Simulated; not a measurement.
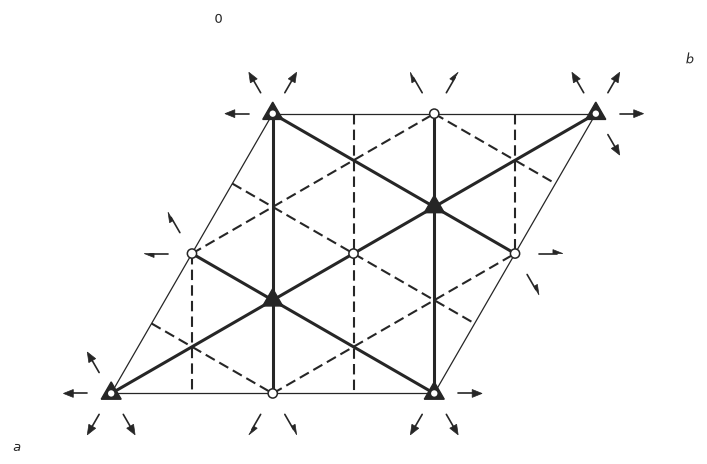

Symmetry elements of a space group, projected down c, computed from the operations of a computed or model structure of composition Cs2PtC2.

Symbols follow the International Tables: origin at the upper left, the third axis towards the viewer; heavy, dashed, dotted, dash-dotted and dash-dot-dot lines are mirror, in-plane glide, out-of-plane glide, diagonal (n; with arrows d) and double (e) glide planes seen edge on; arrows at the rim are 2 (full head) and 2₁ (half head) axes in the plane; the corner sign is a plane parallel to the page; fractions are heights. Handed screw axes carry their printed symbol instead of tails.

**Identify the space group.**

P-3m1 (No. 164); primitive trigonal (hexagonal lattice), point group -3m, 12 general positions a cell.

**List the elements shown.**

−3 axes along c at (0, 0); 3 axes along c at (1/3, 2/3), (2/3, 1/3); inversion centres at (0, 0), (0, 1/2), (1/2, 0), (1/2, 1/2); mirror planes holding c and [1 2 0] or [2 1 0] or [−1 1 0]; in-plane glide planes holding c and [1 2 0] or [2 1 0] or [−1 1 0]; 2 axes along [1 1 0] at height 0; 2 axes along a at height 0; 2 axes along b at height 0; 2₁ axes along [1 1 0] at height 0; 2₁ axes along a at height 0; 2₁ axes along b at height 0. Heights repeat every half period; positions are (a, b) fractions, modulo 1.

**Write the general positions (in any order).**

x, y, z; −x, −y, −z; −y, x−y, z; y, −x+y, −z; −x+y, −x, z; x−y, x, −z; y, x, −z; −y, −x, z; x−y, −y, −z; −x+y, y, z; −x, −x+y, −z; x, x−y, z

The run behind this (5 atoms in its input) took 12 min (wall time) on 2 threads (processor not recorded). The program was a development build.
